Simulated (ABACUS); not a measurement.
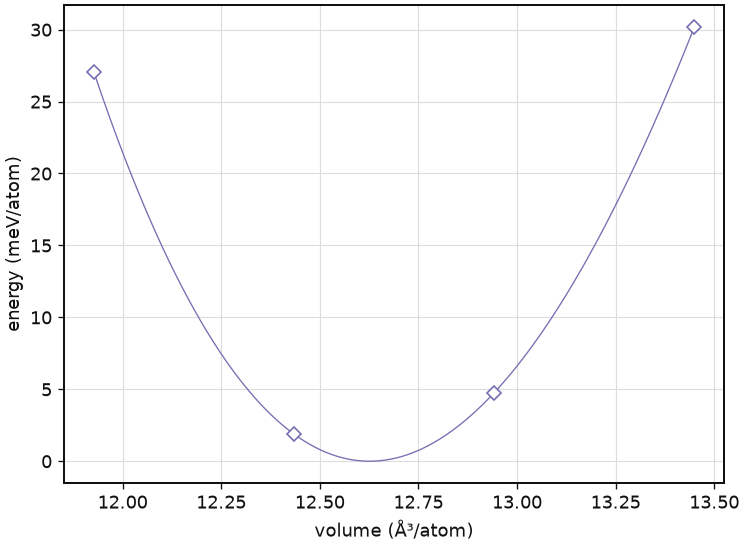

The figure shows the energy against volume.

How it was computed, with ABACUS 3.10.1: DFT in plane waves or numerical atomic orbitals with pseudopotentials, no spin polarisation; energies at scaled volumes of the given cell, shape and fractions fixed, counted from the fit's minimum, third-order Birch-Murnaghan fit. Level: PBEsol.

Q: For which of these solids was it computed?
A. Sc, P6_3/mmc (No. 194)
B. KTaO₃, Pm-3m (No. 221)
C. Bi₂Te₂Se, R-3m (No. 166)
D. PtS, P4_2/mmc (No. 131)

A: B, KTaO₃: energy from 1.88 meV/atom to 30.20 meV/atom, V0 12.63 Å³/atom, B0 202 GPa. The others give: Sc, energy from 0.46 meV/atom to 49.07 meV/atom, V0 23.75 Å³/atom, B0 58 GPa; PtS, energy from 0.00 meV/atom to 52.53 meV/atom, V0 18.29 Å³/atom, B0 160 GPa; Bi₂Te₂Se, energy from 0.91 meV/atom to 22.20 meV/atom, V0 34 Å³/atom, B0 51.4 GPa.

For Bi₂Te₂Se, limits of the calculation: home made orbitals; spin-orbit coupling left out, heavy elements; the atomic fractions, and in a volume scan the shape, are frozen while scaling, which makes layered, chain and framework solids too stiff.

For PtS, limits of the calculation: spin-orbit coupling left out, heavy elements; the atomic fractions, and in a volume scan the shape, are frozen while scaling, which makes layered, chain and framework solids too stiff.

For Sc, limits of the calculation: coarse k mesh; the atomic fractions, and in a volume scan the shape, are frozen while scaling, which makes layered, chain and framework solids too stiff.

Time and hardware: 22 of the runs behind this (PBEsol equation of state; inputs of 2 to 5 atoms) took 4.5 s to 4 min of wall time each (median 31 s), on 4 MPI ranks of AMD EPYC 9R45 (Zen 5) or Intel Xeon 6975P-C (Granite Rapids). Launch command of the longest: `OMP_NUM_THREADS=1 mpirun -np 4 abacus > log`. The hosts were shared with other jobs.
